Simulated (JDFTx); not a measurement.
# TiCo (Pm-3m) in JDFTx: reference runs

Reference runs on TiCo: the cell as given.

Everything below comes from runs of JDFTx 1.7.0 (patched build). Logs are shortened: lines on timing, memory, paths and dates and some standing lists are left out, and cuts for length are marked. The log counts tension as positive stress, the text compression.

**1. Starting point**

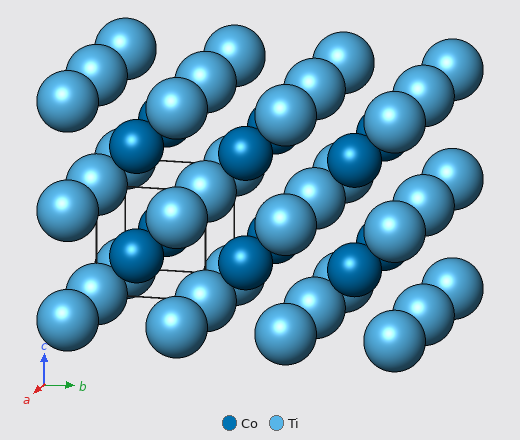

The structure, seen slightly off an axis (cobalt blue, titanium blue).

The cell comes from a database or a generator and needn't be the stable form of this composition.

**2. Single point, PBE, collinear spin, ferromagnetic start**

Input file TiCo.in:

```
lattice \
    5.6429319488     0.0000000000     0.0000000000 \
    0.0000000000     5.6429319488     0.0000000000 \
    0.0000000000     0.0000000000     5.6429319488
coords-type Lattice
ion Co     0.5000000000     0.5000000000     0.5000000000 1
ion Ti     0.0000000000     0.0000000000     0.0000000000 1

ion-species pseudo/Co.upf
ion-species pseudo/Ti.upf
elec-cutoff 48 384
elec-ex-corr gga-PBE
kpoint-folding 9 9 9
elec-smearing Fermi 0.0018374661
elec-n-bands 23
spintype z-spin
initial-magnetic-moments Co 2 Ti 1
elec-initial-magnetization 3 no
electronic-SCF nIterations 100 energyDiffThreshold 1e-09
electronic-minimize nIterations 30 energyDiffThreshold 1e-7
converge-empty-states yes
forces-output-coords Cartesian

dump-name run.$VAR
dump End Ecomponents EigStats BandEigs Kpoints Forces Stress
```

Potentials or basis: PseudoDojo-SR-PBE-0.5-standard.

Command:

```bash
$ jdftx -c 1 -i TiCo.in -o TiCo.out
```

The program printed:

```text
*************** JDFTx 1.7.0 (patched build) ***************

Input parsed successfully to the following command list (including defaults):
[... the input with its defaults ...]

---------- Setting up symmetries ----------

Found 48 point-group symmetries of the bravais lattice
Found 48 space-group symmetries with basis
Applied RMS atom displacement 0 bohrs to make symmetries exact.

---------- Initializing the Grid ----------
R =
[      5.64293            0            0  ]
[            0      5.64293            0  ]
[            0            0      5.64293  ]
unit cell volume = 179.686
G =
[    1.11346          0          0  ]
[          0    1.11346          0  ]
[          0          0    1.11346  ]
Minimum fftbox size, Smin = [  52  52  52  ]
Chosen fftbox size, S = [  54  54  54  ]

---------- Initializing tighter grid for wavefunction operations ----------
R =
[      5.64293            0            0  ]
[            0      5.64293            0  ]
[            0            0      5.64293  ]
unit cell volume = 179.686
G =
[    1.11346          0          0  ]
[          0    1.11346          0  ]
[          0          0    1.11346  ]
Minimum fftbox size, Smin = [  36  36  36  ]
Chosen fftbox size, S = [  36  36  36  ]

---------- Exchange Correlation functional ----------
Initalized PBE GGA exchange.
Initalized PBE GGA correlation.

---------- Setting up pseudopotentials ----------
Width of ionic core gaussian charges (only for fluid interactions / plotting) set to 0

Reading pseudopotential file 'pseudo/Co.upf':
  'Co' pseudopotential, 'PBE' functional
  Generated using ONCVPSP code by D. R. Hamann
  17 valence electrons, 4 orbitals, 6 projectors, 1001 radial grid points, with lMax = 2
    3S    l: 0   occupation:  2.0   eigenvalue: -3.763303
    3P    l: 1   occupation:  6.0   eigenvalue: -2.412101
    3D    l: 2   occupation:  7.0   eigenvalue: -0.301498
    4S    l: 0   occupation:  2.0   eigenvalue: -0.201022
  Core radius for overlap checks: 1.60 bohrs.

Reading pseudopotential file 'pseudo/Ti.upf':
[... 38 lines left out ...]
LCAOMinimize: Encountered beta<0, resetting CG.
[... 79 lines of inner loops ...]
LCAOMinimize: Iter:  29  F: -200.7427989548074265  |grad|_K:  3.525e-06  alpha:  8.906e-01  linmin:  3.788e-04  cgtest: -3.028e-02
	FillingsUpdate:  mu: +0.662512284  nElectrons: 29.000000  magneticMoment: [ Abs: 0.92683  Tot: +0.83759 ]
LCAOMinimize: Iter:  30  F: -200.7427991769851303  |grad|_K:  2.650e-06  alpha:  9.662e-01  linmin: -4.512e-05  cgtest:  2.898e-03
LCAOMinimize: None of the convergence criteria satisfied after 30 iterations.

-------- Electronic minimization -----------
Will mix electronic density at each iteration.
	FillingsUpdate:  mu: +0.662512284  nElectrons: 29.000000  magneticMoment: [ Abs: 0.92683  Tot: +0.83759 ]
	FillingsUpdate:  mu: +0.653674902  nElectrons: 29.000000  magneticMoment: [ Abs: 0.92683  Tot: +0.83759 ]
SCF: Cycle:  0   F: -200.743735844501543   dF: -9.367e-04   |Residual|: 2.823e-01   |deigs|: 5.301e-02
	FillingsUpdate:  mu: +0.601097354  nElectrons: 29.000000  magneticMoment: [ Abs: 1.05639  Tot: +0.86421 ]
SCF: Cycle:  1   F: -200.105009907167727   dF: +6.387e-01   |Residual|: 6.194e-01   |deigs|: 7.110e-02
	FillingsUpdate:  mu: +0.625735894  nElectrons: 29.000000  magneticMoment: [ Abs: 0.88089  Tot: +0.66802 ]
SCF: Cycle:  2   F: -200.780757170500436   dF: -6.757e-01   |Residual|: 1.661e-01   |deigs|: 5.107e-02
	FillingsUpdate:  mu: +0.621899927  nElectrons: 29.000000  magneticMoment: [ Abs: 0.89987  Tot: +0.66989 ]
SCF: Cycle:  3   F: -200.830024398258786   dF: -4.927e-02   |Residual|: 2.285e-02   |deigs|: 9.773e-03
	FillingsUpdate:  mu: +0.621944533  nElectrons: 29.000000  magneticMoment: [ Abs: 0.90714  Tot: +0.68942 ]
SCF: Cycle:  4   F: -200.831414354896481   dF: -1.390e-03   |Residual|: 2.467e-02   |deigs|: 1.962e-03
	FillingsUpdate:  mu: +0.621507136  nElectrons: 29.000000  magneticMoment: [ Abs: 0.97255  Tot: +0.76589 ]
SCF: Cycle:  5   F: -200.831004301277801   dF: +4.101e-04   |Residual|: 1.595e-02   |deigs|: 2.202e-03
	FillingsUpdate:  mu: +0.620802925  nElectrons: 29.000000  magneticMoment: [ Abs: 1.05620  Tot: +0.83749 ]
SCF: Cycle:  6   F: -200.831667346313935   dF: -6.630e-04   |Residual|: 9.019e-03   |deigs|: 1.635e-03
	FillingsUpdate:  mu: +0.620782261  nElectrons: 29.000000  magneticMoment: [ Abs: 1.05338  Tot: +0.81890 ]
SCF: Cycle:  7   F: -200.831797168843877   dF: -1.298e-04   |Residual|: 5.120e-03   |deigs|: 2.969e-04
	FillingsUpdate:  mu: +0.620788607  nElectrons: 29.000000  magneticMoment: [ Abs: 1.07098  Tot: +0.81841 ]
SCF: Cycle:  8   F: -200.831840802298245   dF: -4.363e-05   |Residual|: 8.267e-04   |deigs|: 2.956e-04
	FillingsUpdate:  mu: +0.620805869  nElectrons: 29.000000  magneticMoment: [ Abs: 1.07404  Tot: +0.82039 ]
SCF: Cycle:  9   F: -200.831840920659914   dF: -1.184e-07   |Residual|: 6.080e-04   |deigs|: 4.194e-05
	FillingsUpdate:  mu: +0.620823892  nElectrons: 29.000000  magneticMoment: [ Abs: 1.07641  Tot: +0.82156 ]
SCF: Cycle: 10   F: -200.831841248569077   dF: -3.279e-07   |Residual|: 4.323e-04   |deigs|: 3.860e-05
	FillingsUpdate:  mu: +0.620839629  nElectrons: 29.000000  magneticMoment: [ Abs: 1.07791  Tot: +0.82134 ]
SCF: Cycle: 11   F: -200.831841638677503   dF: -3.901e-07   |Residual|: 1.175e-04   |deigs|: 3.035e-05
	FillingsUpdate:  mu: +0.620835600  nElectrons: 29.000000  magneticMoment: [ Abs: 1.07827  Tot: +0.82171 ]
SCF: Cycle: 12   F: -200.831841662803214   dF: -2.413e-08   |Residual|: 3.752e-05   |deigs|: 7.563e-06
	FillingsUpdate:  mu: +0.620835416  nElectrons: 29.000000  magneticMoment: [ Abs: 1.07845  Tot: +0.82186 ]
SCF: Cycle: 13   F: -200.831841667691094   dF: -4.888e-09   |Residual|: 2.432e-05   |deigs|: 3.014e-06
	FillingsUpdate:  mu: +0.620836396  nElectrons: 29.000000  magneticMoment: [ Abs: 1.07862  Tot: +0.82189 ]
SCF: Cycle: 14   F: -200.831841670235633   dF: -2.545e-09   |Residual|: 1.616e-05   |deigs|: 2.345e-06
	FillingsUpdate:  mu: +0.620837512  nElectrons: 29.000000  magneticMoment: [ Abs: 1.07882  Tot: +0.82193 ]
SCF: Cycle: 15   F: -200.831841670991878   dF: -7.562e-10   |Residual|: 5.890e-06   |deigs|: 2.667e-06
	FillingsUpdate:  mu: +0.620837219  nElectrons: 29.000000  magneticMoment: [ Abs: 1.07879  Tot: +0.82192 ]
SCF: Cycle: 16   F: -200.831841671274049   dF: -2.822e-10   |Residual|: 2.848e-06   |deigs|: 1.819e-06
SCF: Converged (|Delta E|<1.000000e-09 for 2 iters).

Setting wave functions to eigenvectors of Hamiltonian
Converging empty states (this may take a while): |deigs|: 9.901e-05

# Stress tensor in Cartesian coordinates [Eh/a0^3]:
[    1.301e-05            0            0  ]
[            0    1.301e-05            0  ]
[            0            0    1.301e-05  ]

# Ionic positions in lattice coordinates:
ion Co   0.500000000000000   0.500000000000000   0.500000000000000 1
ion Ti   0.000000000000000   0.000000000000000   0.000000000000000 1

# Forces in Cartesian coordinates:
force Co  -0.000000000000000  -0.000000000000000  -0.000000000000000 1
force Ti   0.000000000000000   0.000000000000000   0.000000000000000 1

# Energy components:
   Eewald =     -137.8485243577485448
       EH =       53.9146904854758020
     Eloc =     -164.6789685470771190
      Enl =      -18.1231186222947542
      Exc =      -36.7597843625168537
 Exc_core =       11.5890795972079079
       KE =       91.0754115300128149
-------------------------------------
     Etot =     -200.8312142769406989
       TS =        0.0006273943333474
-------------------------------------
        F =     -200.8318416712740486

IonicMinimize: Iter:   0  F: -200.831841671274049  |grad|_K:  2.283e-42
IonicMinimize: Converged (|grad|_K<1.000000e-04).

#--- Lowdin population analysis ---
# oxidation-state Co +0.220
# magnetic-moments Co +0.935
# oxidation-state Ti +0.129
# magnetic-moments Ti -0.066

Dumping 'run.eigStats' ...
	eMin: -2.896836 at state 0 ( [ +0.000000 +0.000000 +0.000000 ] spin 1 )
	HOMO: +0.620277 at state 10 ( [ +0.000000 +0.222222 +0.333333 ] spin 1 )
	mu  : +0.620837
	LUMO: +0.621270 at state 22 ( [ +0.111111 +0.333333 +0.333333 ] spin 1 )
	eMax: +1.228560 at state 50 ( [ +0.111111 +0.111111 +0.111111 ] spin -1 )
	HOMO-LUMO gap: +0.000993
	Optical gap  : +0.004316 at state 28 ( [ +0.222222 +0.333333 +0.333333 ] spin 1 )
Done!
```

Wall time 4.7 min (1 thread of Arm Neoverse V2, shared host); peak memory 0.23 GiB.

What came out:

```yaml
Free_energy: -5464.9128 eV
Pressure: -0.4 GPa
Band_gap_on_the_k_mesh: none (metal or under the smearing width)
Net_moment: 0.82 μB per cell
Absolute_moment: 1.08 μB per cell
Site_moments: Co +0.94; Ti -0.07 μB
```
